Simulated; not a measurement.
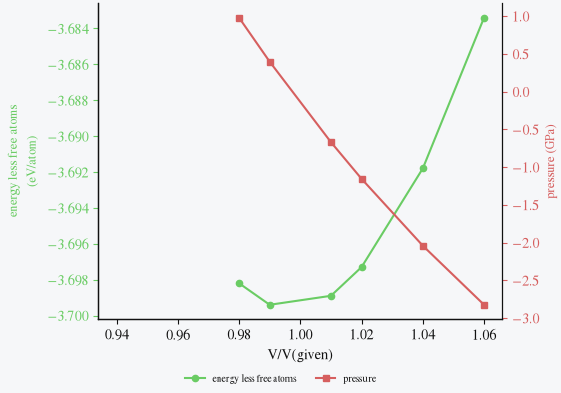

The picture above shows the energy less free atoms and pressure against V/V(given) for LaTl₃, space group Pm-3m (No. 221).

Starting cell:
```cif
data_structure
_symmetry_space_group_name_H-M 'P 1'
_symmetry_Int_Tables_number 1
_cell_length_a 4.7990
_cell_length_b 4.7990
_cell_length_c 4.7990
_cell_angle_alpha 90.000
_cell_angle_beta 90.000
_cell_angle_gamma 90.000
_cell_volume 110.52
loop_
_atom_site_label
_atom_site_type_symbol
_atom_site_fract_x
_atom_site_fract_y
_atom_site_fract_z
_atom_site_occupancy
La1 La 0.00000 0.00000 0.00000 1
Tl1 Tl 0.00000 0.50000 0.50000 1
Tl2 Tl 0.50000 0.00000 0.50000 1
Tl3 Tl 0.50000 0.50000 0.00000 1
```

Computed with an electronic-structure code: periodic Kohn-Sham DFT of a crystal at fixed atoms, scaled to the stated factor times the given cell; pressure positive in compression, energy less spherical unpolarised free atoms. Level: PBEsol, no spin-orbit coupling.

method all-electron LAPW; relativity scalar; k mesh 8×8×8; occupations Fermi–Dirac; smearing width 0.05 eV; basis error target 1 (meV/atom); nucleus Gaussian.

V(given) is 27.63 Å³/atom.

The points at V/V(given) 0.94 and 0.96 are left out of the plot. What values does the calculation give there?

| V/V(given) | energy less free atoms (eV/atom) | pressure (GPa) |
| --- | --- | --- |
| 0.94 | −3.6824 | 3.709 |
| 0.96 | −3.6927 | 2.262 |

Limits of the calculation: no spin-orbit coupling on heavy atoms.

Timing: 8 timed runs behind this (inputs of 4 atoms) took 71 to 86 s of wall time each (median 80 s), on one thread of Arm Neoverse V1 or Arm Neoverse V2. Launch command: `dft run input.yaml --threads 1 --pin off --max-ram 4096MiB --backend cpu --events-out ev --progress --plain --runs-dir out`. The hosts were shared, and the program was a development build.
